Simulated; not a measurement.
**SrTiO₃: density, localisation and related maps**

```
Sr Ti O
1.0
     5.51781    0.00000    0.00000
     0.00000    5.51781    0.00000
     0.00000    0.00000    7.82722
Sr Ti O
4 4 12
Direct
  0.00000 0.50000 0.25000
  0.50000 0.00000 0.75000
  0.50000 0.00000 0.25000
  0.00000 0.50000 0.75000
  0.00000 0.00000 0.00000
  0.50000 0.50000 0.50000
  0.00000 0.00000 0.50000
  0.50000 0.50000 0.00000
  0.73310 0.23310 0.00000
  0.23310 0.73310 0.50000
  0.26690 0.23310 0.50000
  0.76690 0.73310 0.00000
  0.23310 0.26690 0.00000
  0.73310 0.76690 0.50000
  0.00000 0.00000 0.75000
  0.50000 0.50000 0.25000
  0.26690 0.76690 0.00000
  0.76690 0.26690 0.50000
  0.00000 0.00000 0.25000
  0.50000 0.50000 0.75000
```

Space group I4/mcm; a structure from a database of computed crystals, not necessarily the ambient phase; started from the database structure prototype, which need not be the ambient phase; computed without spin polarisation.

The calculation used DFT, r2SCAN, plane waves, PAW.

In a PAW calculation such maps are meaningful between the atoms, not at the nuclei.

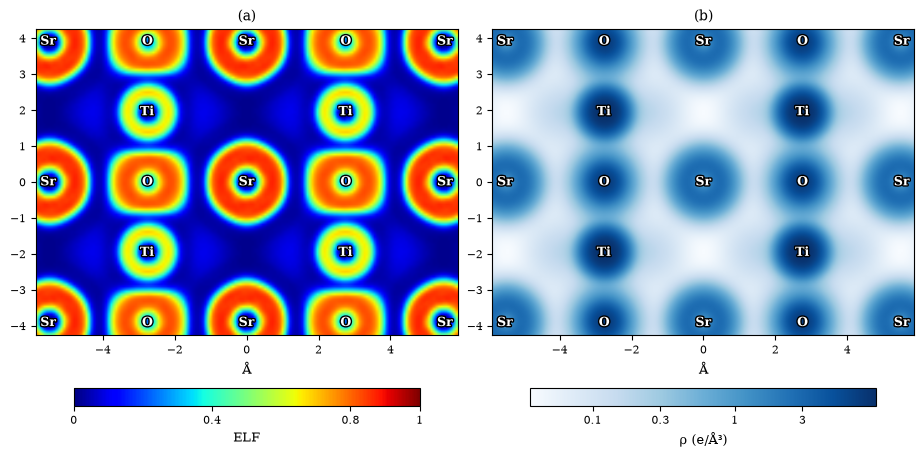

Figure 1. (a) electron localisation function; (b) valence electron density on the (100) plane of the conventional cell.

Q: What does the map show?

A:
- Atoms in the plane: Sr, Ti and O.
- Ti–O (1.96 Å): ρ is about 0.7 e/Å³ halfway; the ELF peaks at about 0.80 in the valence shell of O, 0.6 Å from its nucleus, and is about 0.20 at the midpoint (no shared electron pair shows on this line).
- Sr–O (2.76 Å): ρ is about 0.14 e/Å³ halfway; the ELF is about 0.05 at the midpoint; a largely ionic contact.
- Between the atoms the lowest density in this plane is 0.04 e/Å³.
- The features right at Sr and Ti lie inside the PAW spheres, where the map follows smoothed inner orbitals and isn't to be read closely.

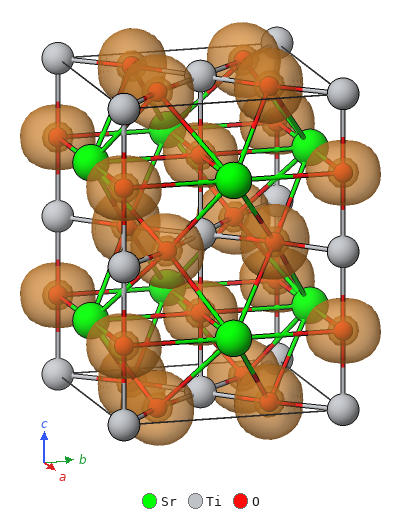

Figure 2. Isosurface of the electron localisation function at 0.7 (orange), seen slightly off an axis. Core shells and regions of very low density are left out. Sticks mark near contacts.

Q: Identify the bonds, lone pairs and shells in this picture.

A: The surface consists of twelve regions wrapped around O (the valence shell of each), counted in one cell of 20 atoms. Any copies at cell faces, edges or corners count once. Profiles from the grid: Sr–O (2.67 Å): the ELF is about 0.05 at the midpoint: a largely ionic contact.

Q: Does the calculation give a band gap?

A: It is gapped, with a Kohn–Sham gap of 2.3 eV on the k-point mesh (the band edges may lie off the mesh, which would make the gap smaller).

Time and hardware: the r2SCAN single point behind this (10 atoms in its input) needed 6.7 s of wall time on 4 threads of Arm Neoverse V2, with a peak memory of 0.91 GiB. The command was `dft run input.yaml --threads 4 --pin off --max-ram 6451MiB --backend cpu --events-out ev --progress --plain --runs-dir out`. The host was shared with other jobs. The program was a development build.
